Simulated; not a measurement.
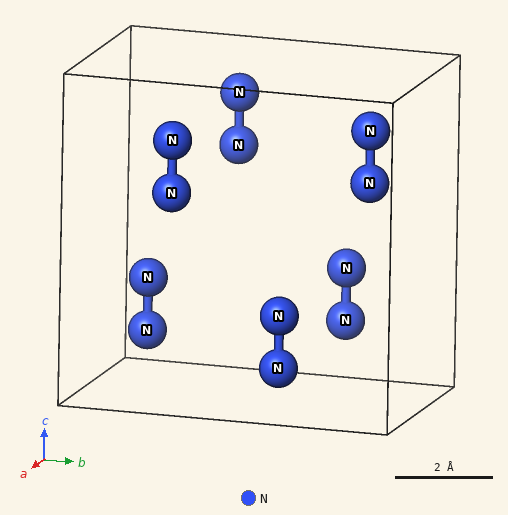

Drawn in the ball-and-stick manner and seen slightly off an axis. The parallelepiped is the conventional unit cell.

Cell constants: a = 4.17 Å, b = 7.22 Å, c = 7.01 Å, α = 90.00°, β = 93.01°, γ = 90.00°.

**What is the number of atoms per cell?**

8 (nitrogen), counting shared atoms by their share.

**What is the Hermann-Mauguin symbol of the space group?**

C2/c (No. 15), with N on 8f.

**What is the coordination of N?**

Each N has one N at about 1.1 Å.

**What extended units do the bonds make?**

The bonds build separate N2 groups.

The initial geometry was a structure listed in the Materials Project. The cell was then strained or its atoms displaced on purpose. A calculation with the program used it as input.

At this level of theory the cell isn't at rest (force components up to 0.9 eV/Å), so its distances can differ from those at equilibrium, the more so the softer the solid.

The PBEsol single point behind this (4 atoms in its input) needed 1.6 s of wall time on one thread (processor not recorded). Command: `dft run input.yaml --threads 1 --pin off --max-ram 1228MiB --backend cpu --events-out ev --progress --plain --runs-dir out`. The program was a development build.
